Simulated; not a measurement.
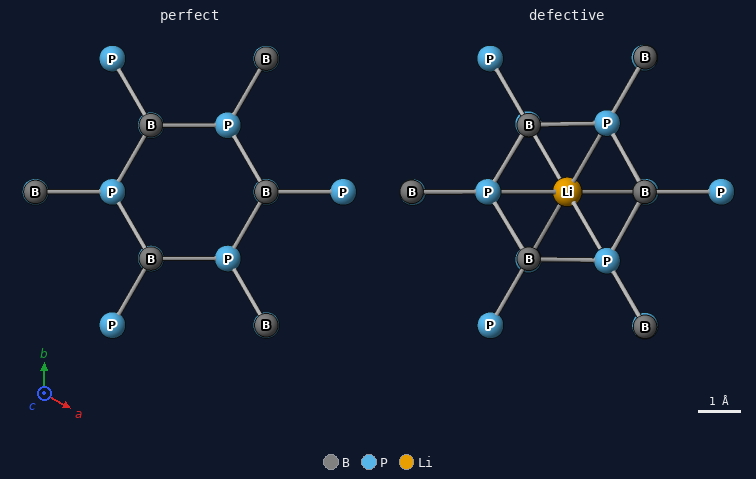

Left: perfect BP. Right: the same region with one point defect, after relaxing the atoms in a supercell of 48 sites. The picture is a ball-and-stick view of the atoms within 4.6 Å of one point, in a slice 4.2 Å thick across the line of sight, seen along the c axis.

Computed with an electronic-structure code, DFT PBE, scalar-relativistic, plane waves, PAW. Set-up: plane-wave cutoff 420 eV; k-point mesh 2 × 2 × 2; occupations gaussian; smearing width 0.01 eV; mesh shifted by (0.5, 0.5, 0.5); no spin polarisation. The cell is small and the k-mesh coarse, so the numbers are rough. A uniform background neutralises the charged cell. The axes drawn are those of the host's conventional cell.

### What kind of defect was made?

An extra lithium atom is put between the host's atoms (an interstitial).

The charge state of the cell is +1.

### How does the lattice respond?

The Li atom starts with 3 P at 2.05 Å, 6 B at 2.15 to 2.41 Å around its place and ends with 3 B at 2.06 Å, 6 P at 2.25 to 2.41 Å. Of the host's atoms, a phosphorus atom moves furthest from its site, by 0.07 Å.

Wall-clock times, where recorded: PBE single point (48 atoms), 6.1 s; PBE relaxation (49 atoms), 25 s. They ran on 4 threads of Arm Neoverse V1. Each time covers all that its run computed. The machines were shared, so the times are rough. The program was a development build.
